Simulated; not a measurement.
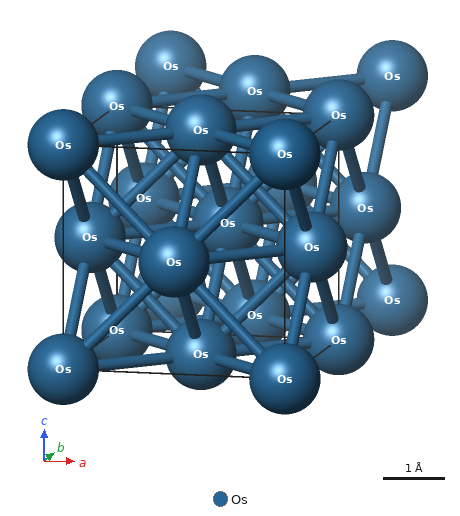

The starting point is a symmetric starting cell of Os (made from another compound by putting Os in place of Ru). A ball-and-stick model of the conventional cell (4 times the calculation's cell), repeated 1 × 2 × 1 with one cell outlined, seen slightly off an axis. Lengths and directions refer to the drawn axes.

Theory: DFT PBEsol, scalar-relativistic, plane waves, PAW. Settings: plane-wave cutoff 420 eV; k-point mesh 18 × 18 × 18; occupations gaussian; smearing width 0.1 eV; no spin polarisation.

Now this is done to it. All lengths are scaled by +1.3 % (volume +4.1 %), the atoms keeping their fractional coordinates. No relaxation follows. The starting cell wasn't computed here and needn't be at equilibrium, so the pressure needn't be due to the change alone.

Input file:
```yaml
crystal:
  lattice:
    - [0.0, 1.9245774134, 1.9245774134]
    - [1.9245774134, 0.0, 1.9245774134]
    - [1.9245774134, 1.9245774134, 0.0]
  atoms:
    - { symbol: Os, position: [0.0, 0.0, 0.0] }
basis:
  ecutwfc: 420
kpoints:
  mp_grid: { grid: [18, 18, 18] }
hamiltonian:
  xc: pbesol
scf:
  occupations: { method: gaussian, width: 0.1 }
output:
  forces: true
  stress: true
  eigenvalues: true
```

Command:
```bash
dft run input.yaml --threads 1 --pin off --max-ram 1331MiB --backend cpu --events-out ev --progress --plain --runs-dir out
```

Question: What is the effect?

Answer: The pressure is −9.1 GPa (not all of it need come from the change, since the unchanged cell can be under pressure at this level too). All forces vanish by symmetry. Near-neighbour distances before and after: Os–Os 2.686 → 2.722 Å. The space group stays Fm-3m (No. 225).

Drawn alike, the variant:

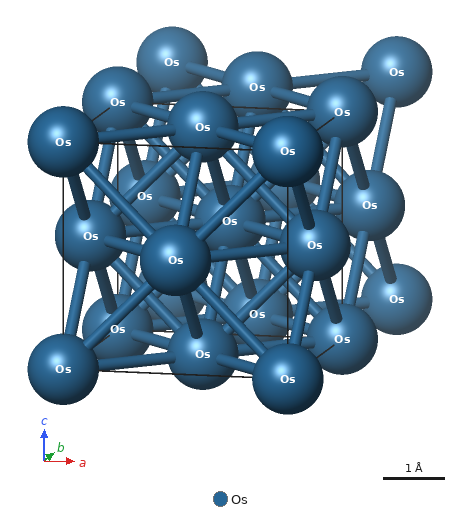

Run time: the PBEsol single point behind this took 4.3 s on one thread (processor not recorded). The program was a development build.
